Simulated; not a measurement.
# Ti$_{3}$AlC: what the fields show

Input

```
crystal:
  lattice:
    - [4.16993733, 0.0, 0.0]
    - [0.0, 4.16993733, 0.0]
    - [0.0, 0.0, 4.16993733]
  atoms:
    - { symbol: Ti, position: [0.0, 0.5, 0.5] }
    - { symbol: Ti, position: [0.5, 0.0, 0.5] }
    - { symbol: Ti, position: [0.5, 0.5, 0.0] }
    - { symbol: Al, position: [0.0, 0.0, 0.0] }
    - { symbol: C, position: [0.5, 0.5, 0.5] }
hamiltonian:
  xc: pbesol
  pseudopotentials: { kind: paw }
kpoints:
  mp_grid: { grid: [5, 5, 5] }
scf:
  occupations: { method: fermi_dirac, width: 0.05 }
output:
  forces: true
  stress: true
  eigenvalues: true
  write_density: true
  write_potential: true
  elf: true
  volumetric_format: npy
relax:
  f_tol: 0.01
  max_steps: 40
  cell: { stress_tol: 0.05, p_target: 30.0 }
```

Run with:

```sh
dft run input.yaml --threads 2 --pin off --max-ram 5632MiB --backend cpu --events-out ev --progress --plain --runs-dir out
```

Below, planes, directions and counts refer to the conventional cell (a = 3.95 Å, b = 3.95 Å, c = 3.95 Å, α = 90.00°, β = 90.00°, γ = 90.00°).

The fields are those of the run's last geometry, not of the input's.

Space group Pm-3m; a structure from a database of computed crystals, not necessarily the ambient phase; computed pressure about 30 GPa in this cell.

Method: Kohn-Sham DFT of a periodic cell, PBEsol, built-in PAW.

The density is the valence pseudo-density of a PAW calculation; it isn't the true density close to the nuclei.

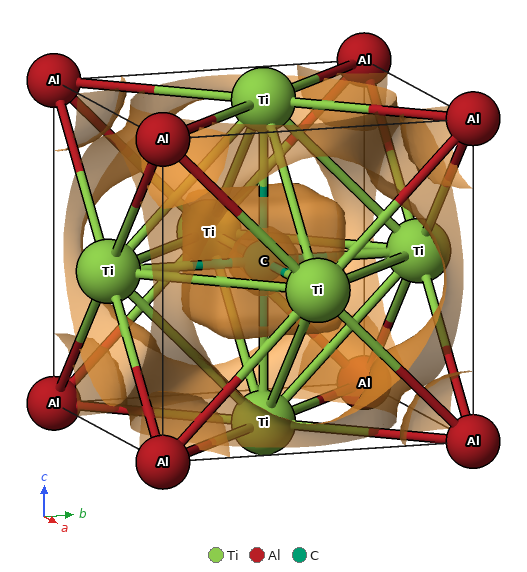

Figure 1. Isosurface of the electron localisation function at 0.55 (orange), seen slightly off an axis. Only the valence region is drawn (cores and ρ < 0.01 e/Å³ removed). Sticks mark near contacts.

Describe the localisation domains.

The ELF exceeds this value in one region wrapped around C (its valence shell) and one network that runs through the whole crystal, counted in one cell of 5 atoms. Any copies at cell faces, edges or corners count once. Along the contacts the grid gives the following. Ti–C (1.98 Å): the ELF peaks at about 0.75 in the valence shell of C, 0.6 Å from its nucleus, and is about 0.20 at the midpoint. Ti–Ti (2.79 Å): the ELF is about 0.25 at the midpoint: no shared electron pair shows on this line.

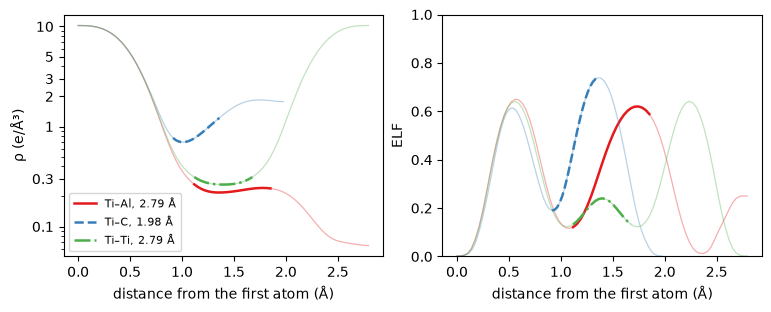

Figure 2. Valence charge density (pseudo) and electron localisation function along straight lines between neighbouring atoms. Thin, pale parts lie inside the atomic spheres.

What can be read from the curves?

Ti–Al (2.79 Å): ρ is about 0.22 e/Å³ halfway; the ELF is about 0.40 at the midpoint.
Ti–C (1.98 Å): ρ is about 0.7 e/Å³ halfway; the ELF peaks at about 0.75 in the valence shell of C, 0.6 Å from its nucleus, and is about 0.20 at the midpoint.
Ti–Ti (2.79 Å): ρ at the midpoint is about 0.26 e/Å³; the ELF is about 0.25 at the midpoint; no localised pair shows between them.

Metal or insulator at this level of theory?

It is gapless in this calculation (a metal or semimetal).

The PBEsol cell relaxation behind this (5 atoms in its input) took 6 s of wall time on 2 threads of Arm Neoverse V2, with a peak memory of 0.34 GiB. The host was shared, and the program was a development build.
